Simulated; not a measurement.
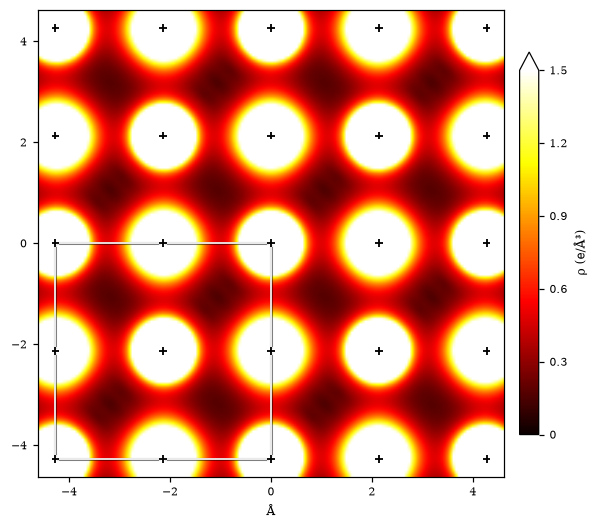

The valence electron density on a plane through atoms (crosses mark nuclei in the plane).

The calculation used an electronic-structure code, Kohn-Sham DFT of a periodic cell, HSE06 form with a typed share of exact exchange, built-in PAW.

Candidates:
A. AlN, a = 4.07 Å, b = 4.07 Å, c = 4.07 Å, α = 90.00°, β = 90.00°, γ = 90.00°. Space group Fm-3m; a cell that goes back to a database of computed crystals (as listed there, or changed since), not necessarily the ambient phase; computed pressure about −12 GPa in this cell.
B. MoS$_{2}$, a = 3.16 Å, b = 3.16 Å, c = 18.45 Å, α = 90.00°, β = 90.00°, γ = 120.00°. Space group R3m.
C. GaN, a = 4.27 Å, b = 4.27 Å, c = 4.27 Å, α = 90.00°, β = 90.00°, γ = 90.00°. Space group Fm-3m; a cell that goes back to a database of computed crystals (as listed there, or changed since), not necessarily the ambient phase; computed pressure about −10 GPa in this cell.

> Which system is this?

Candidate C: GaN on the (100) plane of the conventional cell, which holds Ga and N. Ga–N (2.14 Å): ρ is about 0.5 e/Å³ halfway.

Cost: 3 timed runs behind this (inputs of 2 to 3 atoms) needed 3.8 to 52 s of wall time each, on 2 threads of various Arm Neoverse processors. Launch command: `dft run input.yaml --threads 2 --pin off --max-ram 5632MiB --backend cpu --events-out ev --progress --plain --runs-dir out`. The hosts were shared, and the program was a development build.
